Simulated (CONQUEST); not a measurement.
## Nb: 7 runs along one coordinate

System: Nb (2 atoms in the cell).
Method: Kohn-Sham DFT of a periodic cell, PBE, PseudoDojo NC PBE, no spin polarisation (CONQUEST 1.3).

The 7 runs differ only in the geometry, by an even scaling of the cell at fixed fractional positions. The structure derives from an entry of the Crystallography Open Database.

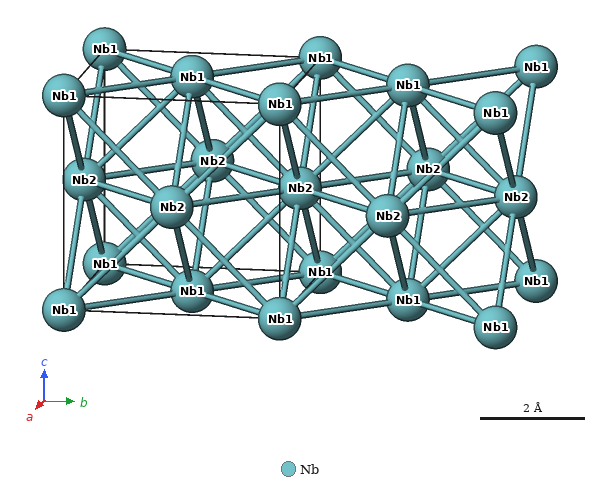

Figure 1. The structure of run 4 (ball-and-stick view of the cell 2 times as large as that of the calculation, set on its symmetry axes, repeated 1 × 2 × 1, seen slightly off an axis; atoms are numbered from 1 in the order of the input).

### Input of run 4
```
IO.Title Nb
IO.Coordinates coords.dat
IO.FractionalAtomicCoords T
IO.Iprint 2
IO.Iprint_init 1
General.NumberOfSpecies 1
General.PseudopotentialType hamann
AtomMove.TypeOfRun static
AtomMove.FullStress T
Grid.PointsAlongX 32
Grid.PointsAlongY 32
Grid.PointsAlongZ 40
DM.SolutionMethod diagon
Diag.MPMesh T
Diag.GammaCentred T
Diag.MPMeshX 9
Diag.MPMeshY 9
Diag.MPMeshZ 6
Diag.kT 0.00183747
minE.SCTolerance 1e-6
SC.MaxIters 100
IO.AtomChargeOutput T
%block ChemicalSpeciesLabel
1 92.910 Nb
%endblock
```

Command:
```bash
Conquest
```

Lattice vectors (Å) and fractional positions of run 4:
```
   2.991062    0.000000    0.000000
   0.000000    2.991062    0.000000
   0.000000    0.000000    4.230000
Nb  0.000000  0.000000  0.000000
Nb  0.500000  0.500000  0.500000
```

Run 5 has the same physical settings and fractional positions; its lattice vectors (Å) are:
```
   3.010871    0.000000    0.000000
   0.000000    3.010871    0.000000
   0.000000    0.000000    4.258014
```

### Results, with one run withheld

| run | volume per atom (Å³) | free energy per atom, from the lowest run given (meV) | pressure (GPa) |
| --- | --- | --- | --- |
| 1 | 17.786 | 43.86 | 12.00 |
| 2 | 18.165 | 21.13 | 7.40 |
| 3 | 18.543 | 6.82 | 5.05 |
| 4 | 18.922 | 0.00 | 0.82 |
| 5 | 19.300 | ? | ? |
| 6 | 19.679 | 10.90 | −5.12 |
| 7 | 20.057 | 25.61 | −7.57 |

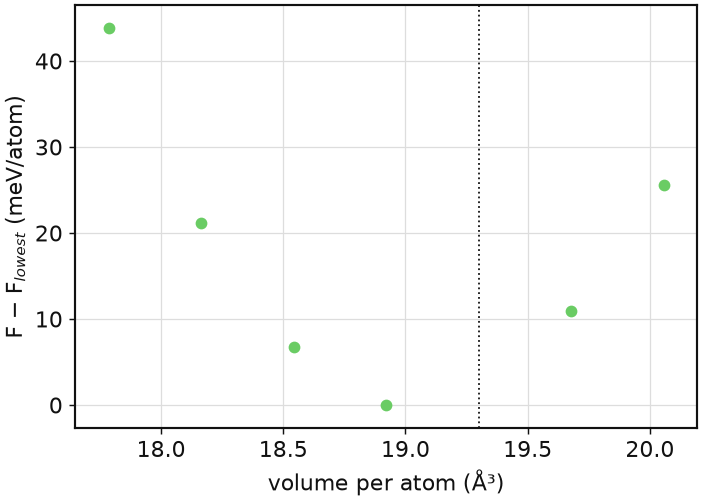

Figure 2. Free energy per atom of the runs given; the dotted line marks run 5.

What should run 5 give?

A cubic polynomial in V^(−2/3) (the Birch–Murnaghan form), fitted to the 6 runs given, misses them by at most 0.46 meV per atom. With x = V^(−2/3) − 0.14128 Å⁻², it reads F = 1.2304 + 2176.5 x + 1.0612e+06 x² − 6.6725e+06 x³ (meV per atom). At run 5 it gives 1.91 meV per atom, and the run itself gives 2.15. The slope of the fit gives a pressure −dF/dV of −2.16 GPa there, and the run prints −2.37 GPa. The two needn't agree exactly: the fit is approximate, and the printed stress carries an error of its own. The fit has its minimum at 19.036 Å³ per atom, where V d²F/dV² gives 159 GPa: the bulk modulus at this level, since symmetry fixes the shape and the positions.

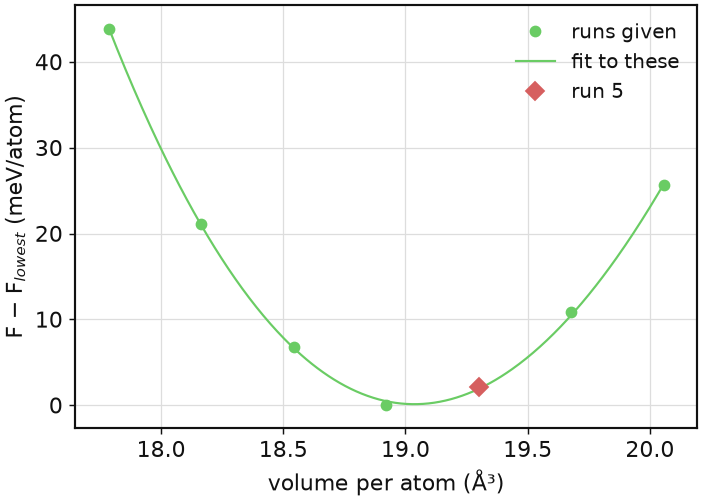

Figure 3. The fit and the withheld run.

### Some lines of the output (run 5)
```
[...]
          DFT Total Energy                 :      -124.488006610816029 Ha
          Free Energy (E-TS)               :      -124.522807982293060 Ha
          DFT Total Energy                 :      -124.519264437606566 Ha
          Free Energy (E-TS)               :      -124.521257415413018 Ha
          DFT Total Energy                 :      -124.520137375354182 Ha
          Free Energy (E-TS)               :      -124.521213430827146 Ha
          DFT Total Energy                 :      -124.520144923040306 Ha
          Free Energy (E-TS)               :      -124.521212865677256 Ha
          DFT Total Energy                 :      -124.520144177661521 Ha
          Free Energy (E-TS)               :      -124.521213278305510 Ha
          DFT Total Energy                 :      -124.520144752794423 Ha
      | Free Energy as E-TS      =      -124.521213278305510 Ha
      |* DFT total energy        =      -124.520144752794423 Ha
    force: Average pressure:     -2.36755976 GPa
```

Notes: With a small basis of atomic orbitals these values can differ much from converged plane-wave results.

Time and hardware: 7 timed runs behind this (PBE equation of state) took 53 to 68 s of wall time each (median 63 s), on one thread of Intel Xeon 6975P-C (Granite Rapids). The hosts were shared with other jobs.
